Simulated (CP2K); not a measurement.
**A series of single points on Cl**

System: Cl (Cmce, 4 atoms in the cell).
Method: Kohn-Sham DFT of a periodic cell, PBE, GTH-PBE with UZH-TZVP basis, no spin polarisation (CP2K 2026.2).

The 6 runs differ only in the geometry, by an even scaling of the cell at fixed fractional positions. The structure derives from an entry of the Crystallography Open Database.

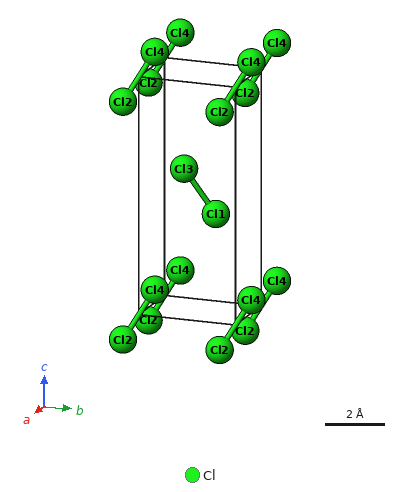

Figure 1. The structure of run 4 (ball-and-stick view of the cell of the calculation, seen slightly off an axis; atoms are numbered from 1 in the order of the input). An atom can appear more than once, as a periodic image.

**Input of run 4**
```
&GLOBAL
  PROJECT cl_eos
  RUN_TYPE ENERGY_FORCE
  PRINT_LEVEL LOW
&END GLOBAL
&FORCE_EVAL
  METHOD QS
  STRESS_TENSOR ANALYTICAL
  &DFT
    BASIS_SET_FILE_NAME BASIS_MOLOPT_UZH
    POTENTIAL_FILE_NAME POTENTIAL_UZH
    WFN_RESTART_FILE_NAME previous-RESTART.kp
    &MGRID
      CUTOFF 450
      REL_CUTOFF 60
      NGRIDS 4
    &END MGRID
    &QS
      METHOD GPW
      EPS_DEFAULT 1.0E-10
    &END QS
    &KPOINTS
      SCHEME MONKHORST-PACK 7 7 4
      GAMMA_CENTERED T
      SYMMETRY T
      SYMMETRY_BACKEND SPGLIB
    &END KPOINTS
    &SCF
      SCF_GUESS RESTART
      EPS_SCF 1.0E-6
      MAX_SCF 100
      ADDED_MOS 14
      CHOLESKY OFF
      EPS_EIGVAL 1.0E-7
      &DIAGONALIZATION ON
        ALGORITHM STANDARD
      &END DIAGONALIZATION
      &MIXING ON
        METHOD BROYDEN_MIXING
        ALPHA 0.4
        BETA 1.5
        NBUFFER 8
      &END MIXING
      &SMEAR ON
        METHOD FERMI_DIRAC
        ELECTRONIC_TEMPERATURE [K] 580.226
      &END SMEAR
    &END SCF
    &XC
      &XC_FUNCTIONAL
        &GGA_X_PBE
        &END GGA_X_PBE
        &GGA_C_PBE
        &END GGA_C_PBE
      &END XC_FUNCTIONAL
    &END XC
    &PRINT
      &KPOINTS ON
      &END KPOINTS
      &MULLIKEN ON
      &END MULLIKEN
      &MO ON
        ENERGIES T
        OCCUPATION_NUMBERS T
        &EACH
          QS_SCF 0
        &END EACH
        ADD_LAST NUMERIC
      &END MO
    &END PRINT
  &END DFT
  &SUBSYS
    &CELL
      A 3.8925886723 0.0000000000 0.0000000000
      B 1.2569251543 3.6840718951 0.0000000000
      C 0.0000000000 0.0000000000 8.2643724455
      PERIODIC XYZ
    &END CELL
    &COORD
      SCALED
      Cl  0.3700000000 0.6300000000 0.4000000000
      Cl  0.1300000000 0.8700000000 0.9000000000
      Cl  0.6300000000 0.3700000000 0.6000000000
      Cl  0.8700000000 0.1300000000 0.1000000000
    &END COORD
    &KIND Cl
      BASIS_SET TZVP-MOLOPT-PBE-GTH-q7
      POTENTIAL GTH-PBE-q7
    &END KIND
    &PRINT
      &ATOMIC_COORDINATES ON
      &END ATOMIC_COORDINATES
      &CELL ON
      &END CELL
    &END PRINT
  &END SUBSYS
  &PRINT
    &FORCES ON
    &END FORCES
    &STRESS_TENSOR ON
    &END STRESS_TENSOR
  &END PRINT
&END FORCE_EVAL
```

Command:
```bash
OMP_NUM_THREADS=1 mpirun -n 3 cp2k.psmp -i cl_eos.inp -o cl_eos.out
```

Run 5 differs from it as follows:
```diff
-      A 3.8925886723 0.0000000000 0.0000000000
-      B 1.2569251543 3.6840718951 0.0000000000
-      C 0.0000000000 0.0000000000 8.2643724455
+      A 3.9178659304 0.0000000000 0.0000000000
+      B 1.2650872347 3.7079951102 0.0000000000
+      C 0.0000000000 0.0000000000 8.3180387054
```

**Results, with one run withheld**

| run | volume per atom (Å³) | free energy per atom, from the lowest run given (meV) | pressure (GPa) | gap on the mesh (eV) |
| --- | --- | --- | --- | --- |
| 1 | 27.305 | 24.03 | 3.17 | 2.68 |
| 2 | 27.886 | 14.04 | 2.35 | 2.61 |
| 3 | 28.467 | 6.90 | 1.61 | 2.54 |
| 4 | 29.629 | 0.00 | 0.34 | 2.40 |
| 5 | 30.210 | ? | ? | ? |
| 6 | 30.791 | 1.31 | −0.67 | 2.27 |

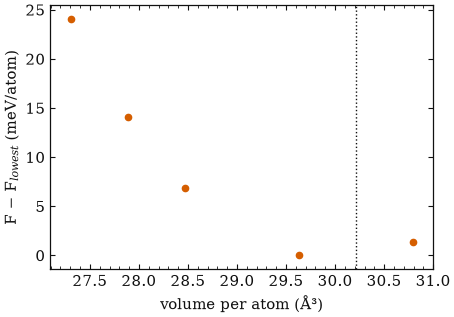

Figure 2. Free energy per atom of the runs given; the dotted line marks run 5.

Estimate the energy of run 5 from the others.

A cubic polynomial in V^(−2/3) (the Birch–Murnaghan form), fitted to the 5 runs given, misses them by under 0.01 meV per atom. With x = V^(−2/3) − 0.10650 Å⁻², it reads F = 4.1861 + 3151.8 x + 5.476e+05 x² + 1.6636e+06 x³ (meV per atom). At run 5 it gives −0.26 meV per atom, and the run itself gives −0.26. The slope of the fit gives a pressure −dF/dV of −0.19 GPa there, and the run prints −0.19 GPa. The fit has its minimum at 29.996 Å³ per atom, where V d²F/dV² gives 27.2 GPa. Cell shape and fractional positions are held, so this is the stiffness under even scaling; the relaxed bulk modulus wasn't computed and can be far lower in a crystal of layers, chains or molecules like this one. The gap on the mesh goes, without turning, from 2.68 eV in run 1 to 2.27 eV in run 6; run 5 has 2.34 eV. These are gaps of this functional on this mesh, which can miss the band edges; they aren't the measured gap.

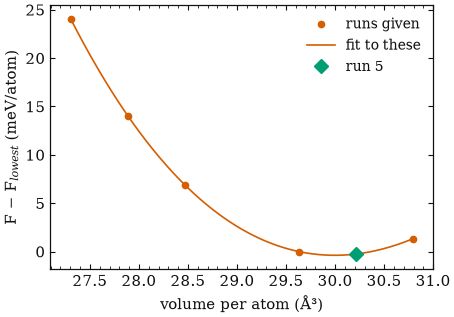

Figure 3. The fit and the withheld run.

**Some lines of the output (run 5)**
```
[...]
 CELL| Volume [angstrom^3]:                                           120.839706
 CELL_REF| Volume [angstrom^3]:                                       120.839706
                        Smear method:                                FERMI_DIRAC
  Step     Update method      Time    Convergence         Total energy    Change
  Fermi energy:                                                 0.01023607249435
  Total energy:                                               -59.85790646506858
  Total energy (extrapolated to T->0):                        -59.85790646506624
 MO| E(Fermi):            0.010236 a.u.          0.278538 eV
```

Cost: 6 timed runs behind this (PBE single point; inputs of 4 atoms) took 5.7 to 6.7 s of wall time each (median 6.4 s), on 3 MPI ranks of Intel Xeon Platinum 8488C (Sapphire Rapids). The hosts were shared, so the times are rough.
